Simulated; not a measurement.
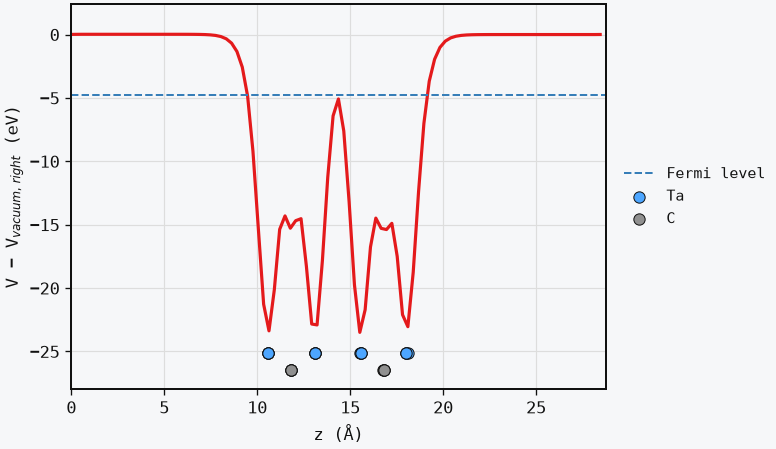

Plane-averaged electrostatic potential energy of an electron across the slab; circles at the bottom mark the heights of the atoms.

System: a (001) slab cut from Ta$_{2}$C (P-3m1), ended by Ta planes, 24 atoms in the cell, the slab at its places in the relaxed adsorbed structure.

```xyz
24
Lattice="6.1952 0.0000 0.0000 -3.0976 5.3652 0.0000 0.0000 0.0000 28.7344" Properties=species:S:1:pos:R:3 pbc="T T T"
Ta    1.5488    0.8942    8.0000
Ta    0.0000    3.5768    8.0000
Ta    4.6464    0.8942    8.0000
Ta    3.0976    3.5768    8.0000
C     0.0000    0.0000    9.2509
C    -1.5488    2.6826    9.2509
C     3.0976    0.0000    9.2509
C     1.5488    2.6826    9.2509
Ta    0.0000    1.7884   10.5018
Ta   -1.5488    4.4710   10.5018
Ta    3.0976    1.7884   10.5018
Ta    1.5488    4.4710   10.5018
Ta    1.5521    0.8978   12.9709
Ta   -0.0002    3.5782   12.9623
Ta    4.6424    0.8979   12.9737
Ta    3.0979    3.5677   12.9777
C     0.0002    0.0004   14.1994
C    -1.5560    2.6777   14.2260
C     3.0987    0.0113   14.2089
C     1.5576    2.6781   14.2221
Ta    0.0044    1.7847   15.4081
Ta   -1.5445    4.4802   15.4018
Ta    3.0963    1.7765   15.5122
Ta    1.5490    4.4759   15.4058
```

Computed with an electronic-structure code: DFT PBE+D3(BJ), scalar-relativistic, plane waves, PAW, no spin polarisation, 4×4×1 k mesh, 420 eV cutoff, Gaussian smearing of 0.1 eV.

Question: Read off the work function of each face.

Answer: The work function is 4.80 eV on the top face and 4.82 eV on the bottom face. The two vacuum levels nearly agree, so the slab has next to no dipole along its normal.

Question: How thick are slab and vacuum?

Answer: The outermost atoms are 7.5 Å apart, which leaves 21.2 Å of vacuum in a cell 28.7 Å high.

The atoms aren't at rest in this cell (largest force 1.2 eV/Å), so the relaxed material can differ. Spin-orbit coupling is left out, which matters for Ta.

The PBE+D3(BJ) single point behind this (24 atoms in its input) took 40 s on 4 threads of Arm Neoverse V2, with a peak memory of 2.9 GiB. Command: `dft run input.yaml --threads 4 --pin off --max-ram 10240MiB --backend cpu --events-out ev --progress --plain --runs-dir out`. The host was shared, so the time is rough. The program was a development build.
